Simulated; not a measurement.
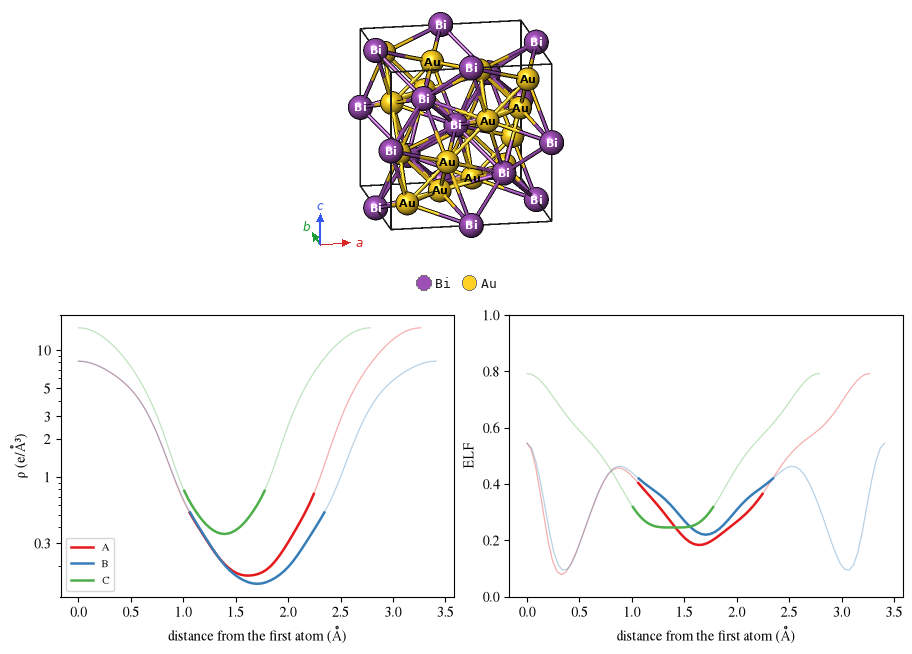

BiAu2. Valence pseudo-density and ELF along straight lines between neighbouring atoms. Thin, pale parts lie inside the atomic spheres. The structure is drawn too.

Space group Fd-3m.

All numbers below come from an electronic-structure code, DFT LDA, scalar-relativistic, plane waves, PAW.

The density is the valence pseudo-density of a PAW calculation; it isn't the true density close to the nuclei.

Q: Which curve belongs to which contact (Au–Au, Bi–Au and Bi–Bi)? The first atom named is at distance zero.

A: Curve A: Bi–Au (3.27 Å): ρ is about 0.17 e/Å³ halfway; the ELF is about 0.20 at the midpoint; no shared electron pair shows on this line. Curve B: Bi–Bi (3.41 Å): the density is about 0.14 e/Å³ at the midpoint; the ELF is about 0.20 at the midpoint; no shared electron pair shows on this line. Curve C: Au–Au (2.79 Å): ρ is about 0.35 e/Å³ halfway; the ELF is about 0.25 at the midpoint (no shared electron pair shows on this line).

Cost: the LDA cell relaxation behind this (6 atoms in its input) needed 31 s of wall time on 2 threads of Arm Neoverse V1, with a peak memory of 0.51 GiB. The host was shared, and the program was a development build.
